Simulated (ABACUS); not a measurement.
# A series of single points on Si

System: Si (2 atoms in the cell).
Method: Kohn-Sham DFT of a periodic cell, PBEsol, PseudoDojo NC SR 0.4.1 PBEsol standard, no spin polarisation (ABACUS 3.10.1).

The 7 runs differ only in the geometry, by an even scaling of the cell at fixed fractional positions. The structure derives from a Materials Project entry.

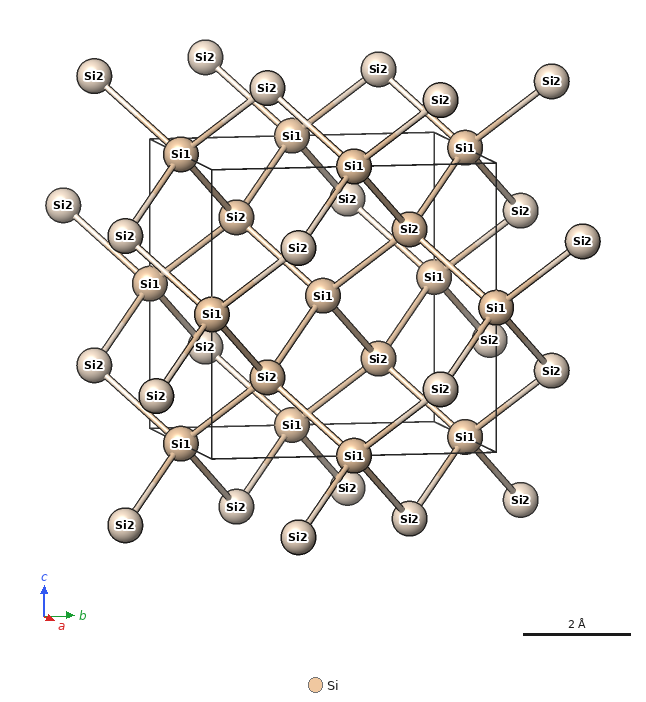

Figure 1. The structure of run 4 (ball-and-stick view of the cell 4 times as large as that of the calculation, set on its symmetry axes, seen slightly off an axis; neighbours outside the cell are drawn fainter; atoms are numbered from 1 in the order of the input). An atom can appear more than once, as a periodic image.

### Input of run 4
```
INPUT_PARAMETERS
suffix              Si
calculation         scf
basis_type          pw
pseudo_dir          ./
symmetry            1
dft_functional      pbesol
ecutwfc             36
pseudo_rcut         7
nspin               1
nbands              8
ks_solver           dav
smearing_method     fd
smearing_sigma      0.00367493
scf_thr             1e-08
scf_nmax            100
mixing_type         broyden
mixing_beta         0.7
cal_force           1
cal_stress          1
kpar                4
```

### File STRU of run 4
```
ATOMIC_SPECIES
Si 28.0850 Si.upf

LATTICE_CONSTANT
1.8897261246

LATTICE_VECTORS
0.0000000000 2.7218511865 2.7218511865
2.7218511865 0.0000000000 2.7218511865
2.7218511865 2.7218511865 0.0000000000

ATOMIC_POSITIONS
Direct

Si
0.0
2
0.5000000000 0.5000000000 0.5000000000 1 1 1
0.7500000000 0.7500000000 0.7500000000 1 1 1
```

### File KPT of run 4
```
K_POINTS
0
Gamma
8 8 8 0 0 0
```

Command:
```bash
OMP_NUM_THREADS=1 mpirun -np 4 abacus > log
```

Lattice vectors (Å) and fractional positions of run 4:
```
   0.000000    2.721851    2.721851
   2.721851    0.000000    2.721851
   2.721851    2.721851    0.000000
Si  0.500000  0.500000  0.500000
Si  0.750000  0.750000  0.750000
```

Run 6 differs from it as follows:
```diff
-0.0000000000 2.7218511865 2.7218511865
-2.7218511865 0.0000000000 2.7218511865
-2.7218511865 2.7218511865 0.0000000000
+0.0000000000 2.7576691254 2.7576691254
+2.7576691254 0.0000000000 2.7576691254
+2.7576691254 2.7576691254 0.0000000000
```

### Results, with one run withheld

| run | volume per atom (Å³) | free energy per atom, from the lowest run given (meV) | pressure (GPa) | gap on the mesh (eV) |
| --- | --- | --- | --- | --- |
| 1 | 18.955 | 18.18 | 5.76 | 0.42 |
| 2 | 19.358 | 6.67 | 3.40 | 0.45 |
| 3 | 19.761 | 0.79 | 1.27 | 0.49 |
| 4 | 20.165 | 0.00 | −0.64 | 0.52 |
| 5 | 20.568 | 3.79 | −2.37 | 0.55 |
| 6 | 20.971 | ? | ? | ? |
| 7 | 21.375 | 23.29 | −5.31 | 0.61 |

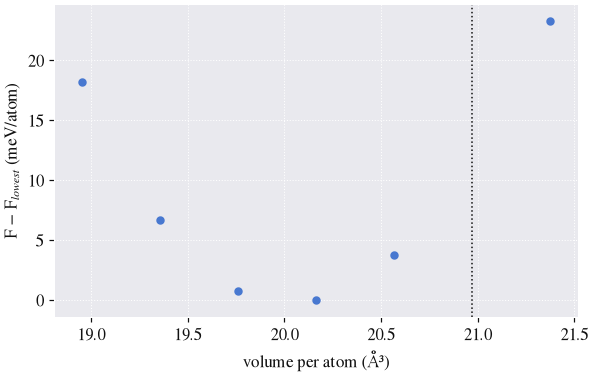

Figure 2. Free energy per atom of the runs given; the dotted line marks run 6.

Estimate the energy of run 6 from the others.

A cubic polynomial in V^(−2/3) (the Birch–Murnaghan form), fitted to the 6 runs given, misses them by at most 0.01 meV per atom. With x = V^(−2/3) − 0.13570 Å⁻², it reads F = −0.25911 + 149.78 x + 7.1459e+05 x² + 7.0537e+05 x³ (meV per atom). At run 6 it gives 11.67 meV per atom, and the run itself gives 11.69. The slope of the fit gives a pressure −dF/dV of −3.90 GPa there, and the run prints −3.92 GPa. The fit has its minimum at 20.028 Å³ per atom, where V d²F/dV² gives 93.4 GPa: the bulk modulus at this level, since symmetry fixes the shape and the positions. The gap on the mesh goes, without turning, from 0.42 eV in run 1 to 0.61 eV in run 7; run 6 has 0.58 eV. These are gaps of this functional on this mesh, which can miss the band edges; they aren't the measured gap.

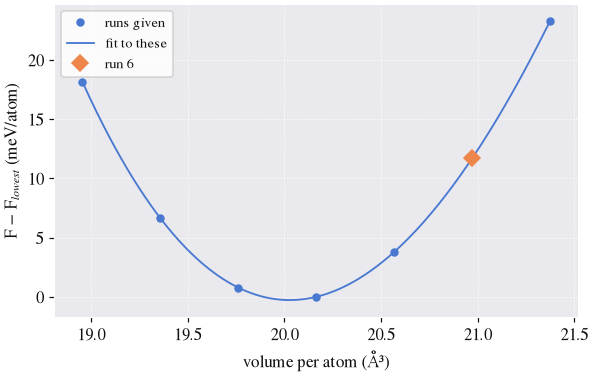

Figure 3. The fit and the withheld run.

### Some lines of the output (run 6)
```
[...]
                          Volume (Bohr^3) = 283.043
                             Volume (A^3) = 41.9427
 E_Fermi        0.4144841960         5.6393467964
 E_Fermi        0.4318704957         5.8758995401
 E_Fermi        0.4389352234         5.9720200912
 E_Fermi        0.4389961420         5.9728489314
 E_Fermi        0.4391344462         5.9747306569
 E_KS(sigma->0) -16.9239835378       -230.2626089717
 E_Fermi        0.4391271102         5.9746308447
 final etot is -230.26262845 eV
 EFERMI = 5.9746308447 eV
 TOTAL-PRESSURE: -39.150409 KBAR
 !FINAL_ETOT_IS -230.2626284484399264 eV
```

Time and hardware: 7 timed runs behind this (PBEsol equation of state; inputs of 2 atoms) needed 0.77 to 1 s of wall time each (median 0.79 s), on 4 MPI ranks of AMD EPYC 9R45 (Zen 5). The hosts were shared with other jobs.
